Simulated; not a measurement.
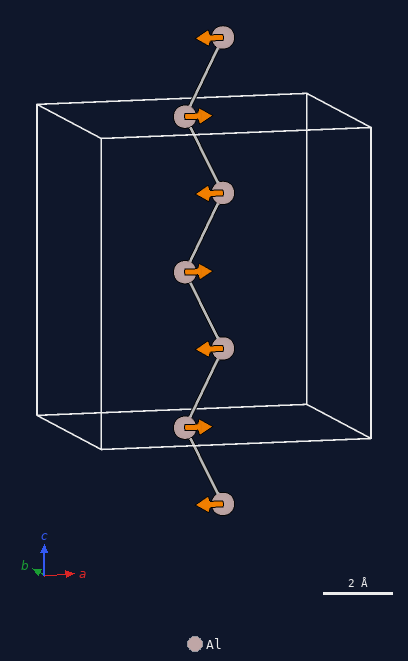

A relaxation of a wire of composition Al. The starting structure is drawn; orange arrows show the displacements (the part carried along by the change of the cell is left out), 5 times their true length.

The picture is a ball-and-stick view of the 2 repeat of the cell, with the vacuum cut short, seen slightly off an axis.

Case: zigzag chain of atoms.

The calculation used an electronic-structure code, DFT r2SCAN, scalar-relativistic, plane waves, PAW. Set-up: plane-wave cutoff 500 eV; k-point mesh 1 × 1 × 14; occupations gaussian; smearing width 0.05 eV; collinear spin; cell relaxed at fixed a, b, alpha, beta, gamma; force threshold 0.01 eV/Å; at most 45 steps.

Describe the change and its energy.

The largest moves relative to the structure's centre, 0.17 Å, are those of Al atoms. Along the periodic axis the drawn cell goes c 9.146 → 9.479 Å (+3.6 %). Among the contacts that change: Al–Al 2.556 → 2.501 Å. Among the angles between lasting bonds that change: Al–Al–Al 126.9° → 142.8°. Over 4 accepted moves (6 points after the start) the energy falls by 84.2 meV per cell of the calculation. The largest force component goes from 0.38 to 0.005 eV/Å. The line search rejected the trial step at point 2 of the run, counted from 0. At 1 point the geometry stayed and the basis and grid were re-selected for the new cell (energy shift of less than 0.05 meV per cell of the calculation at most each time). Cost: 2.3 min on 2 threads of Arm Neoverse V1 (shared host), peak memory 1.4 GiB.

Limits of the set-up: the k-point mesh may be coarse for a cell with partly filled bands.
